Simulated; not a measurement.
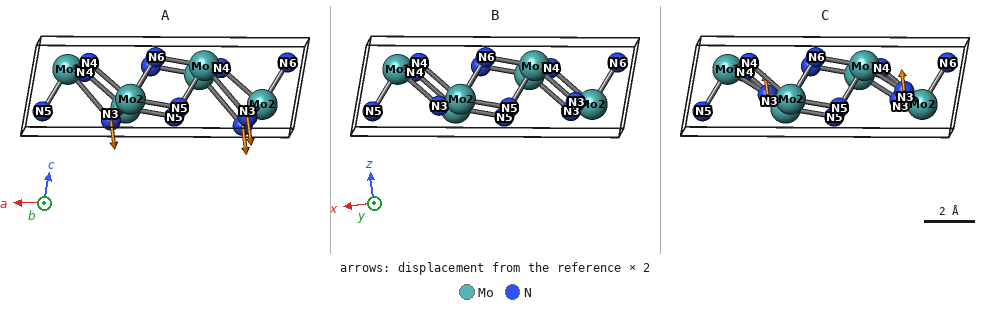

Frames of a one-coordinate scan of solid MoN$_{2}$ (C2/m). Style: ball-and-stick. Shown: the conventional cell (2 times the calculation's cell), from a free direction. Orange arrows: displacements from the reference. Lengths and directions refer to the drawn axes.

These are results of DFT PBEsol, scalar-relativistic, plane waves, PAW, not measurements. Settings: plane-wave cutoff 420 eV; k-point mesh 14 × 14 × 14; occupations gaussian; smearing width 0.15 eV; no spin polarisation. Energies (free energies at the smearing named) are counted from the relaxed crystal.

**Which coordinate changes from frame to frame?**

N3 (one in each cell of 6 atoms) is moved along Cartesian [0 0 1], all else fixed. In the frames the displacement is −0.60 Å (A), 0.00 Å (B), 0.45 Å (C). Their energies are 944 meV/cell, 0 meV/cell, 850 meV/cell.

Time and hardware: 6 of the runs behind this (PBEsol single point; inputs of 6 atoms) took 38 to 57 s of wall time each (median 55 s), on one thread of AMD EPYC 9R45 (Zen 5). The hosts were shared, so the times are rough. The program was a development build.
